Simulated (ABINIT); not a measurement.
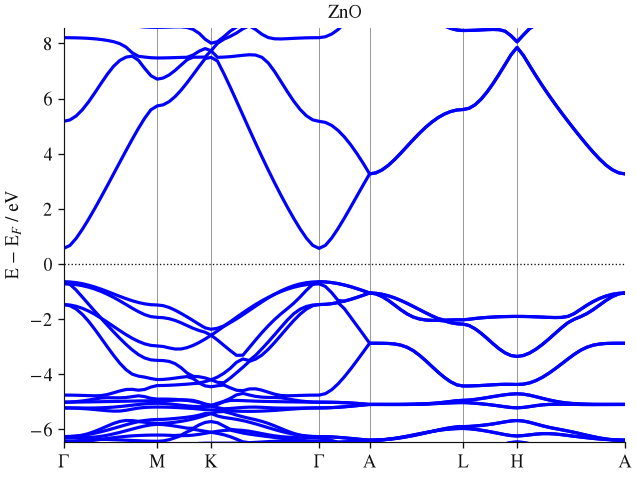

Band structure. Energies are counted from the Fermi level. The path runs straight from each named point to the next.

### What lattice type does the k path imply?

A hexagonal (primitive) lattice: the path Γ–M–K–Γ–A–L–H–A runs through the special points of its Brillouin zone.

This input was run:

```
# Datasets: ground state, then fixed potential
ndtset 2

# Pseudopotentials
pp_dirpath "./"
pseudos "Zn.GGA_PBE-JTH.xml, O.GGA_PBE-JTH.xml"

# Structure
acell 3*1.0
rprim
     6.1403022146     0.0000000000     0.0000000000
    -3.0701511073     5.3176577047     0.0000000000
     0.0000000000     0.0000000000     9.8373642945
ntypat 2
znucl 30 8
natom 4
typat 1 1 2 2
xred
     0.6666666667     0.3333333333     0.0000000000
     0.3333333333     0.6666666667     0.5000000000
     0.3333333333     0.6666666667     0.8790100000
     0.6666666667     0.3333333333     0.3790100000

# Plane-wave basis
ecut 28.0
pawecutdg 50.0

# Exchange and correlation
ixc -497498
usekden 1
pawxcdev 0

# Bands and occupations
occopt 3
tsmear 0.00183747

# SCF cycle
nstep 100

# Output
iomode 3
prtwf 0
prteig 0
prtebands 0
enunit 1
prtden1 1
prtkden1 1

# Dataset 1
kptopt1 1
ngkpt1 9 9 5
nshiftk1 1
shiftk1 0.0 0.0 0.0
nband1 22
tolvrs1 1.0e-7

# Dataset 2: bands along G-M-K-G-A-L-H-A
iscf2 -2
getden2 1
getkden2 1
nband2 28
nbdbuf2 4
tolwfr2 1.0e-11
kptopt2 -7
ndivsm2 8
prteig2 1
kptbounds2
     0.0000000000     0.0000000000     0.0000000000
     0.5000000000     0.0000000000     0.0000000000
     0.3333333333     0.3333333333     0.0000000000
     0.0000000000     0.0000000000     0.0000000000
     0.0000000000     0.0000000000     0.5000000000
     0.5000000000     0.0000000000     0.5000000000
     0.3333333333     0.3333333333     0.5000000000
     0.0000000000     0.0000000000     0.5000000000
```

System: wurtzite ZnO, space group P6_3mc, 4 atoms in the cell.

Method: r2SCAN, JTH PAW PBE v2.0, no spin polarisation, no spin-orbit coupling, 9×9×5 k mesh, 762 eV cutoff (ABINIT 10.8.3 (patched build)).

### Read off the fundamental gap and say whether it is direct.

The bands leave a gap. The gap along this path is 1.21 eV and direct: both edges lie at Γ.

### How much do the top valence band and the lowest conduction band disperse along the path?

The top valence band spans 1.7 eV and the lowest conduction band 7.3 eV.

### How many bands meet at the valence-band top?

Two bands meet at the valence-band top at Γ: it is doubly degenerate (spin aside). The next level lies only 0.08 eV lower.

### What are the direct gaps at L, M and H?

The direct gaps are 7.63 eV at L, 7.22 eV at M and 9.76 eV at H.

The PAW data sets were made with another functional. LDA, GGA and most meta-GGA functionals understate gaps.

Run time: a run of the r2SCAN band structure behind this (4 atoms in its input) took 12 min (wall time) on one thread of Intel Xeon 6975P-C (Granite Rapids). The command was `abinit run.abi > log 2>&1`. The host was shared, so the time is rough.
